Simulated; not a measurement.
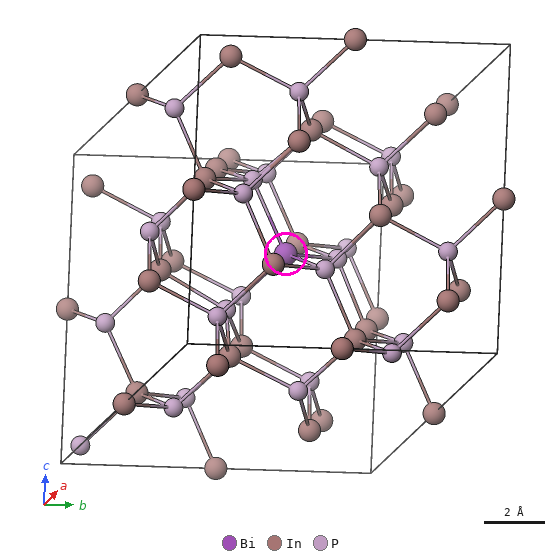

A ball-and-stick rendering, viewed from a general direction. Thin lines show the supercell, with boundary atoms drawn in all their periodic places. The host is InP, in a cell of 48 sites, and the cell is neutral. A ring marks the defect's site.

> Identify the point defect.

Bismuth on an indium site (a substitutional impurity). It is bonded to four P in a tetrahedral arrangement at about 2.7 Å.

The atoms were relaxed in the host's cell with DFT PBE, scalar-relativistic, plane waves, PAW.

Time and hardware: the PBE relaxation behind this (48 atoms in its input) took 53 s of wall time on 4 threads of Arm Neoverse V1, with a peak memory of 1.4 GiB. The machine was shared, and the program was a development build.
